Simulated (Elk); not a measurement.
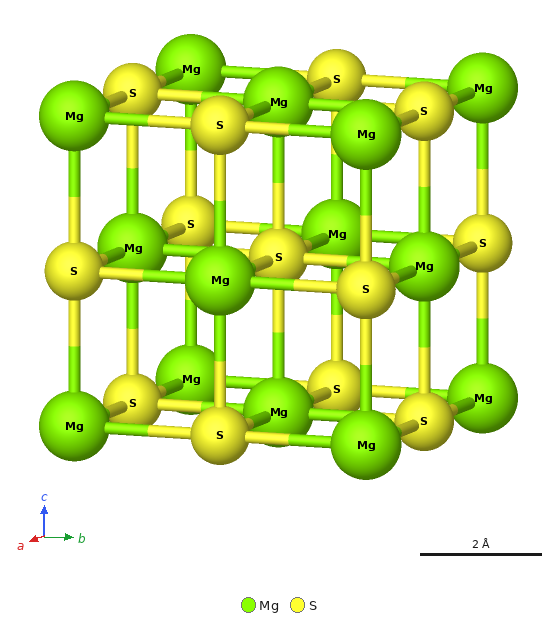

Figure 1. The input geometry (ball-and-stick view of the cell 4 times as large as that of the calculation, set on its symmetry axes, seen slightly off an axis).

## MgS: single-point calculation

MgS (Fm-3m, 2 atoms in the cell), computed with DFT, PBEsol, all-electron APW+lo, Dirac cores, scalar-relativistic bands; ground state, no spin polarisation (Elk 11.2.3 (patched build)).

The structure derives from an entry of the Crystallography Open Database.

## Input file (elk.in)
```
tasks
  0

xctype
  22

rgkmax
  7.5

gmaxvr
  14.0

lmaxapw
  9

lmaxo
  7

lmaxi
  2

nrmtscf
  1.5

lradstp
  4

nempty
  5

epspot
  1e-06

epsengy
  0.0001

maxscl
  150

swidth
  0.001

sppath
  './'

avec
  0.00000000000 4.91640597213 4.91640597213
  4.91640597213 0.00000000000 4.91640597213
  4.91640597213 4.91640597213 0.00000000000

atoms
  2
  'Mg.in'
  1
  0.000000000000 0.000000000000 0.000000000000   0.000 0.000 0.000
  'S.in'
  1
  0.500000000000 0.500000000000 0.500000000000   0.000 0.000 0.000

ngridk
  8 8 8
```

Command:
```bash
OMP_NUM_THREADS=1 elk
```

## Standard output
```
┌─────────────────────────────────┐
│ Elk code version 11.2.3 started │
└─────────────────────────────────┘

Info(readinput): the functional depends on the density's gradient
 twice the muffin-tin radial points are taken where nrmtscf is not given

┌──────────────────┐
│ Current task : 0 │
└──────────────────┘

┌──────────────────┐
│ Elk code stopped │
└──────────────────┘
```

## INFO.OUT (set-up, first and last loops)
```
┌─────────────────────────┐
│ Elk code version 11.2.3 │
└─────────────────────────┘

All units are atomic (Hartree, Bohr, etc.)

┌─────────────────────────────────────────────────┐
│ Ground-state run starting from atomic densities │
└─────────────────────────────────────────────────┘

Lattice vectors :
   0.000000000       4.916405972       4.916405972
   4.916405972       0.000000000       4.916405972
   4.916405972       4.916405972       0.000000000

Reciprocal lattice vectors :
 -0.6390018789      0.6390018789      0.6390018789
  0.6390018789     -0.6390018789      0.6390018789
  0.6390018789      0.6390018789     -0.6390018789

Unit cell volume      :    237.6693664
Brillouin zone volume :    1.043677682

Muffin-tin inner radius fraction :   0.1000000000E-01

Nuclei treated as point charges

Species : 1 (Mg)
 parameters loaded from : Mg.in
 name : magnesium
 nuclear charge    :   -12.00000000
 electronic charge :    12.00000000
 atomic mass :    44305.30466
 muffin-tin radius :    2.200000000
 number of radial points in muffin-tin :    597
 inner part over the whole radius :   0.9104848433E-02
 number on inner part of muffin-tin    :    417
 approximate nuclear radius :   0.5710277704E-04
 number of mesh points to nuclear radius :    193
 atomic positions (lattice), magnetic fields (Cartesian) :
  1 :   0.00000000  0.00000000  0.00000000    0.00000000  0.00000000  0.00000000

Species : 2 (S)
 parameters loaded from : S.in
 name : sulphur
 nuclear charge    :   -16.00000000
 electronic charge :    16.00000000
 atomic mass :    58450.91931
 muffin-tin radius :    2.200000000
 number of radial points in muffin-tin :    597
 inner part over the whole radius :   0.9686679826E-02
 number on inner part of muffin-tin    :    421
 approximate nuclear radius :   0.6195814986E-04
 number of mesh points to nuclear radius :    199
 atomic positions (lattice), magnetic fields (Cartesian) :
  1 :   0.50000000  0.50000000  0.50000000    0.00000000  0.00000000  0.00000000

Total number of atoms per unit cell :    2
Total muffin-tin volume :    89.20447620
 ratio of muffin-tin to unit cell volume :   0.3753301385

Spin treatment :
 spin-unpolarised

Number of Bravais lattice symmetries :   48
Number of crystal symmetries         :   48
Crystal has inversion symmetry
Real symmetric eigensolver will be used

k-point grid :      8     8     8
k-point offset :    0.000000000       0.000000000       0.000000000
k-point set is reduced with full crystal symmetry group
Total number of k-points :       29

Muffin-tin radius times maximum |G+k| :    7.500000000
 using average radius
Maximum |G+k| for APW functions       :    3.409090909
Maximum (1/2)|G+k|²                   :    5.810950413
Maximum |G| for potential and density :    14.00000000
Constant for pseudocharge density :    8
 order of it for each species :   15  15
 order of it for pair densities of each species (exact exchange by exxq0 0: 16) :   11  11
Radial integration step length :    4

G-vector grid sizes :     32    32    32
Number of G-vectors :    11017

Maximum angular momentum used for
 APW functions            :    9
 outer part of muffin-tin :    7
 inner part of muffin-tin :    2

Total nuclear charge    :   -28.00000000
Total core charge       :    12.00000000
Total valence charge    :    16.00000000
Total excess charge     :    0.000000000
Total electronic charge :    28.00000000

Effective Wigner radius, rₛ :    1.265441839

Number of empty states         :     10
Total number of valence states :     19
Total number of core states    :     12

Third-order local-orbitals added for an l without core states : T
Total number of local-orbitals :     36

Exchange-correlation functional :     22     0     0
 PBEsol, Phys. Rev. Lett. 100, 136406 (2008)
 gradient requirement :    1
 generalised gradient approximation (GGA)

Smearing type :    3
 Fermi-Dirac
Smearing width :   0.1000000000E-02
Effective electronic temperature (K) :    315.7750248

Mixing type :    3
 Broyden mixing, J. Phys. A: Math. Gen. 17, L317 (1984)

Kohn-Sham potential initialised from atomic data

┌──────────────────────────────┐
│ Self-consistent loop started │
└──────────────────────────────┘

┌─────────────────┐
│ Loop number : 1 │
└─────────────────┘

Energies :
 Fermi                       :     0.54325204063821E-01
 sum of occupied eigenvalues :     -329.81611710139
 electron kinetic            :      600.67722448525
 core electron kinetic       :      521.53691503196
 Coulomb                     :     -1158.3972310503
 Coulomb potential           :     -873.70558582332
 nuclear-nuclear             :     -114.53500127373
 electron-nuclear            :     -1216.5745510723
 Hartree                     :      172.71232129573
 Madelung                    :     -721.54443813861
 xc potential                :     -56.787755763331
 exchange                    :     -39.880860882630
 correlation                 :     -1.2555267793875
 electron entropic           :    -0.20512290160913E-11
 total energy                :     -598.85639422703

Charges :
 core                        :    12.00000000
 valence                     :    16.00000000
 interstitial                :    2.791554712
 muffin-tins (core leakage)
  species : 1 (Mg)
   atom 1                    :    10.39498529     ( -0.3406489091E-06)
  species : 2 (S)
   atom 1                    :    14.81346000     (  0.6961506310E-04)
 total in muffin-tins        :    25.20844529
 total calculated charge     :    27.99970887
 total charge                :    28.00000000
 error                       :   0.2911282678E-03

[... loops left out ...]

┌──────────────────┐
│ Loop number : 14 │
└──────────────────┘

Energies :
 Fermi                       :     0.17221695275888
 sum of occupied eigenvalues :     -327.17280938342
 electron kinetic            :      600.35478387789
 core electron kinetic       :      521.43241286859
 Coulomb                     :     -1157.8608498701
 Coulomb potential           :     -873.93453739914
 nuclear-nuclear             :     -114.53500127373
 electron-nuclear            :     -1215.2537032567
 Hartree                     :      171.92785466032
 Madelung                    :     -720.89358117051
 xc potential                :     -53.593055862167
 exchange                    :     -39.815360164398
 correlation                 :     -1.2573122116001
 electron entropic           :    -0.20398148649861E-11
 total energy                :     -598.57873836820

Charges :
 core                        :    12.00000000
 valence                     :    16.00000000
 interstitial                :    2.928084233
 muffin-tins (core leakage)
  species : 1 (Mg)
   atom 1                    :    10.45424470     ( -0.3406489095E-06)
  species : 2 (S)
   atom 1                    :    14.61767107     (  0.7049102835E-04)
 total in muffin-tins        :    25.07191577
 total calculated charge     :    27.99974219
 total charge                :    28.00000000
 error                       :   0.2578084211E-03

┌──────────────────────────────┐
│ Self-consistent loop stopped │
└──────────────────────────────┘

Wrote STATE.OUT
```

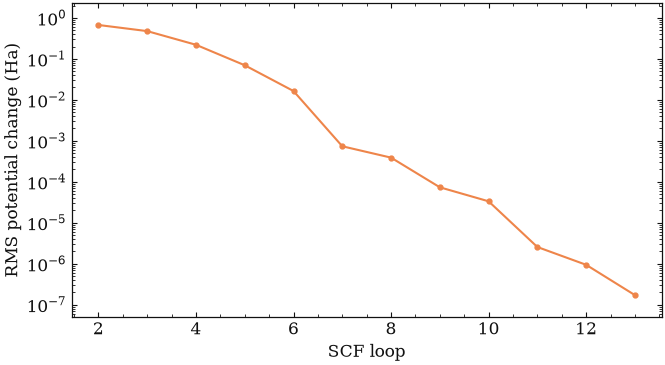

Figure 2. Convergence of the self-consistent field: RMS potential change against the SCF loop. The residual falls at every step.

## Key numbers

```tsv
quantity	value
outcome	converged
space group (tolerance 0.01 Å)	Fm-3m (225)
total energy	−598.578738 hartree
Fermi energy	0.172217 hartree
gap on the k-point mesh	2.71 eV
hardware	1 thread of Arm Neoverse V1, 24 GiB of memory available, shared host
wall time	7.7 s
peak memory	0.06 GiB
```
